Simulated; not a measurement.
System: ZrS₂, space group P-3m1 (No. 164).

The given structure:
```yaml
crystal:
  lattice:
    - [3.69138, 0.00000, 0.00000]
    - [-1.84569, 3.19683, 0.00000]
    - [0.00000, 0.00000, 6.04108]
  atoms:
    - { symbol: Zr, position: [0.00000, 0.00000, 0.00000] }
    - { symbol: S, position: [0.33333, 0.66667, 0.23791] }
    - { symbol: S, position: [0.66667, 0.33333, 0.76209] }
```

Calculation: all-electron LAPW DFT, no spin polarisation; energies at scaled volumes of the given cell, shape and fractions fixed, counted from the fit's minimum, third-order Birch-Murnaghan fit. Level: LDA.

```csv
setting,value
k mesh,8×8×5
occupations,Fermi–Dirac
smearing width,0.05 eV
potentials,"all electron LAPW, scalar relativistic"
program settings,basis error eV/atom 0.002
```

What does the calculation give for the energy and pressure against volume? The volume takes the values 22.34, 22.81, 23.29, 23.76, 24.24, 24.71, 25.19 Å³/atom.

A third-order Birch–Murnaghan fit gives V0 = 22.59 Å³/atom, B0 = 99.4 GPa and B′ = 4.1. The energy is 0.92 meV/atom at volume 22.34 Å³/atom and 76.80 meV/atom at 25.19 Å³/atom; the lowest computed point is at volume 22.81 Å³/atom (0.65 meV/atom), in a single well. The pressure falls from 1.16 GPa at volume 22.34 Å³/atom to −8.65 GPa at 25.19 Å³/atom, and changes sign near 22.60 Å³/atom.

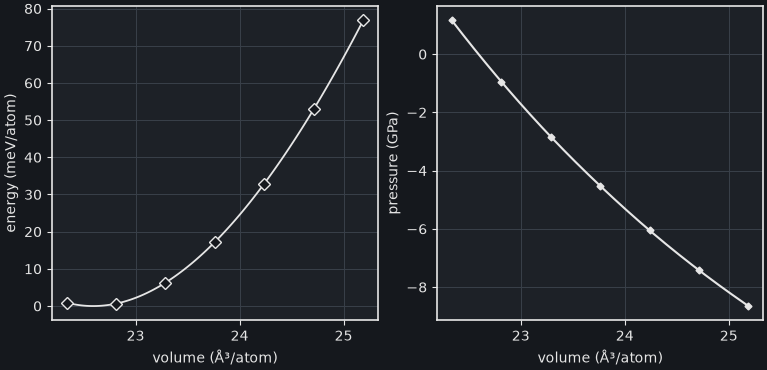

Caveats: the atomic fractions, and in a volume scan the shape, are frozen while scaling, which makes layered, chain and framework solids too stiff.

Cost: a run of the LDA equation of state behind this (3 atoms in its input) took 1.7 min of wall time on 2 threads of AMD EPYC 7R43 (Zen 3). The host was shared, and the program was a development build.
